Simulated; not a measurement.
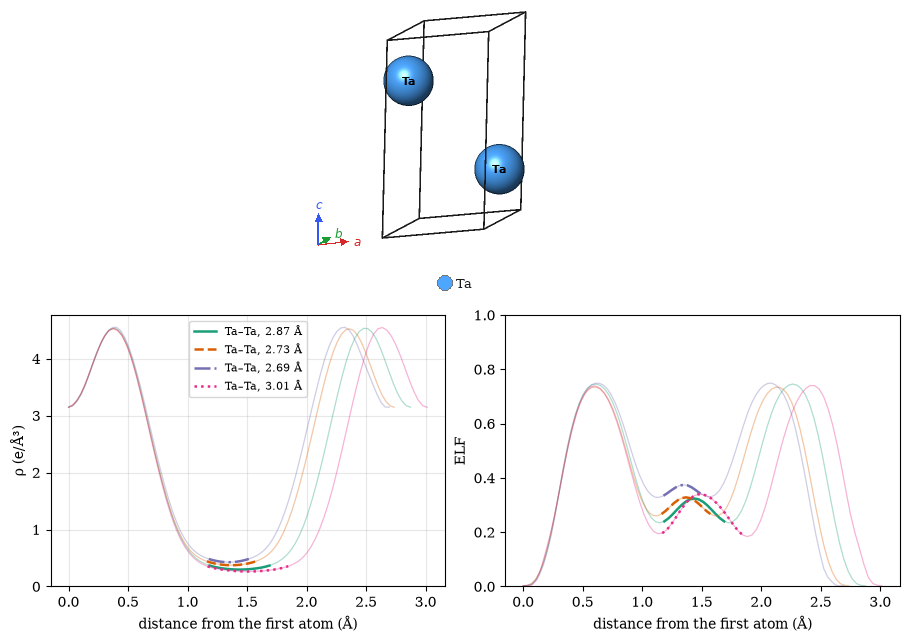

Figure. Ta. Valence charge density (pseudo) and electron localisation function along straight lines between neighbouring atoms. Thin, pale parts lie inside the atomic spheres. The structure is drawn too.

Space group P-1; a structure from a database of computed crystals, not necessarily the ambient phase; changed on purpose from its base cell (all atoms moved at random, sigma 0.4 A a component, cell strained at random, sigma 0.06); not relaxed (largest force 1.2 eV/Å); computed pressure about −6 GPa in this cell.

Level of theory: DFT PBEsol, scalar-relativistic, plane waves, PAW.

The density is the valence pseudo-density of a PAW calculation; it isn't the true density close to the nuclei.

```cif
data_structure
_symmetry_space_group_name_H-M 'P 1'
_symmetry_Int_Tables_number 1
_cell_length_a 2.6925
_cell_length_b 3.0130
_cell_length_c 5.2264
_cell_angle_alpha 85.671
_cell_angle_beta 84.373
_cell_angle_gamma 64.330
_cell_volume 38.00
loop_
_atom_site_label
_atom_site_type_symbol
_atom_site_fract_x
_atom_site_fract_y
_atom_site_fract_z
_atom_site_occupancy
Ta1 Ta 0.10752 0.31386 0.75981 1
Ta2 Ta 0.89248 0.68614 0.24019 1
```

Compare the contacts.

Answer. Ta–Ta (2.87 Å): ρ is about 0.3 e/Å³ halfway; the ELF is about 0.30 at the midpoint.
Ta–Ta (2.73 Å): the density is about 0.37 e/Å³ at the midpoint; the ELF is about 0.35 at the midpoint.
Ta–Ta (2.69 Å): ρ is about 0.43 e/Å³ halfway; the ELF is about 0.35 at the midpoint.
Ta–Ta (3.01 Å): the density is about 0.26 e/Å³ at the midpoint; the ELF is about 0.35 at the midpoint.

Timing: the PBEsol single point behind this (2 atoms in its input) needed 8.2 s of wall time on 2 threads of Intel Xeon Platinum 8488C (Sapphire Rapids), with a peak memory of 0.62 GiB. Launch command: `dft run input.yaml --threads 2 --pin off --max-ram 5120MiB --backend cpu --events-out ev --progress --plain --runs-dir out`. The host was shared, so the time is rough. The program was a development build.
